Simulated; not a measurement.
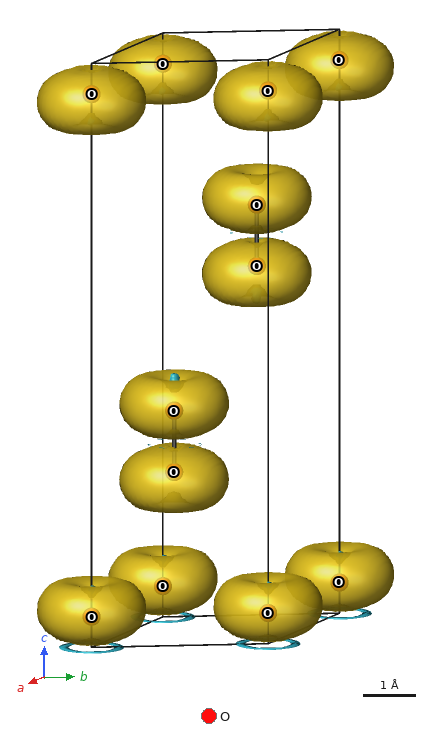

O. Isosurfaces of the spin density (up minus down) at +0.04 (yellow) and −0.04 e/Å³ (cyan), seen slightly off an axis. Sticks mark near contacts.

Space group R-3m; spin-polarised.

These are results of DFT r2SCAN, scalar-relativistic, plane waves, PAW, not measurements.

Core electrons are frozen (PAW), and the valence fields are smoothed inside the atomic spheres.

```yaml
crystal:
  lattice:
    - [3.42702, 0.00000, 0.00000]
    - [-1.71351, 2.96789, 0.00000]
    - [0.00000, 0.00000, 11.46848]
  atoms:
    - { symbol: O, position: [0.00000, 0.00000, 0.05260] }
    - { symbol: O, position: [0.66667, 0.33333, 0.38594] }
    - { symbol: O, position: [0.33333, 0.66667, 0.71927] }
    - { symbol: O, position: [0.66667, 0.33333, 0.28073] }
    - { symbol: O, position: [0.33333, 0.66667, 0.61406] }
    - { symbol: O, position: [0.00000, 0.00000, 0.94740] }
```

**Describe the spin distribution.**

The largest spin moments sit on O: +0.6 μB (×6) in one cell of 6 atoms: parallel main moments (a ferromagnetic arrangement) in this solution. The cell of the calculation (2 atoms) carries 2.0 μB of net spin moment.

Run time: a run of the r2SCAN cell relaxation behind this (2 atoms in its input) took 2.7 min on one thread of Arm Neoverse V1, with a peak memory of 0.61 GiB. Command: `dft run input.yaml --threads 1 --pin off --max-ram 2560MiB --backend cpu --events-out ev --progress --plain --runs-dir out`. The host was shared, so the time is rough. The program was a development build.
